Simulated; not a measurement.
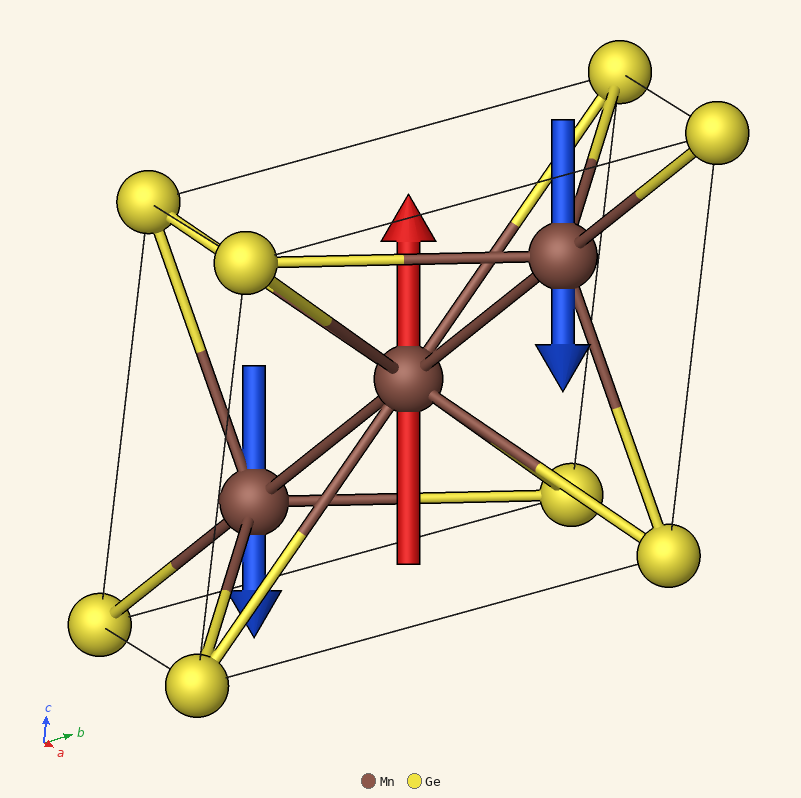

The image is a ball-and-stick drawing of a crystal, viewed slightly off an axis. The simulation cell is outlined; an atom on or near a face, edge or corner is repeated at each equivalent position. Arrows are the site magnetic moments above 0.25 μB; longer means larger, and red and blue are up and down (without spin-orbit coupling the axis itself is arbitrary).

This is the state reached for Mn₃Ge. The calculation used DFT PBE, scalar-relativistic, plane waves, PAW, with a basis cut at 420 eV, k-points on a 12×12×12 grid, Gaussian smearing of 0.1 eV, collinear spins.

> Classify the order and state the moments.

Ferrimagnetic (within this cell). Site moments: 1 Mn +2.9 μB and 2 Mn −1.0 μB. The net spin moment of the whole cell is 1.0 μB.

Provenance: a structure listed in the Materials Project. The cell was then strained or its atoms displaced on purpose. The program was used for an electronic-structure calculation on it.

At this level of theory the cell isn't at rest (stretched, at -10 GPa), so its distances can differ from those at equilibrium, the more so the softer the solid, and its magnetic state may change on relaxation.

The PBE single point behind this (4 atoms in its input) took 27 s of wall time on one thread of Arm Neoverse V2. The command was `dft run input.yaml --threads 1 --pin off --max-ram 2560MiB --backend cpu --events-out ev --progress --plain --runs-dir out`. The host was shared, so the time is rough. The program was a development build.
